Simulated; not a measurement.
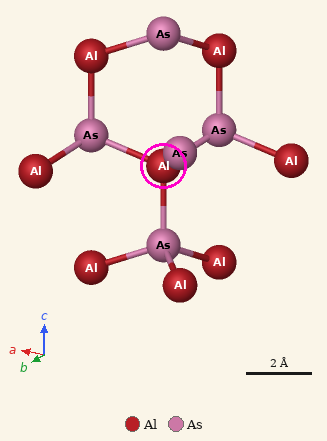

Perfect AlAs. Style: ball-and-stick. Shown: the atoms within 4.6 Å of one point, in a slice 5.0 Å thick across the line of sight, from a free direction.

All numbers below come from an electronic-structure code, DFT PBE, scalar-relativistic, plane waves, PAW. (plane-wave cutoff 420 eV; k-point mesh 2 × 2 × 2; occupations gaussian; smearing width 0.01 eV; mesh shifted by (0.5, 0.5, 0.5); collinear spin) The cell is small and the k-mesh coarse, so the numbers are rough. A uniform background neutralises the charged cell. The axes drawn are those of the host's conventional cell.

An aluminium atom is replaced by copper at the ringed place, in charge state −1. The supercell has 48 sites, and the atoms are relaxed at the host's cell.

**Predict the relaxed surroundings of the defect.**

In the host the Al atom has 4 As at 2.48 to 2.49 Å; the Cu atom ends with 4 As at 2.40 to 2.42 Å. Of the host's atoms, an arsenic atom moves furthest from its site, by 0.08 Å. The Cu atom itself moves about 0.06 Å from where it was put, the exact value depending on how a shift of the host is counted.

The relaxed defect, seen from the same direction:

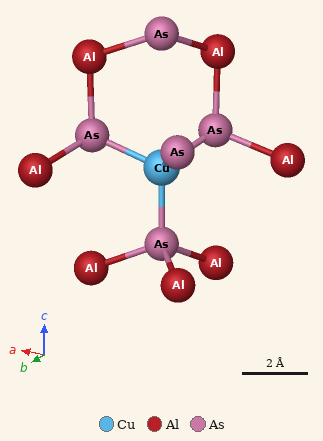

Wall time of the runs with 48 atoms in the input, where recorded: PBE single point, 35 s; PBE relaxation, 6.9 min. They ran on 4 threads of Arm Neoverse V1. The times give a sense of scale, and aren't a controlled comparison. The machines were shared, and the program was a development build.
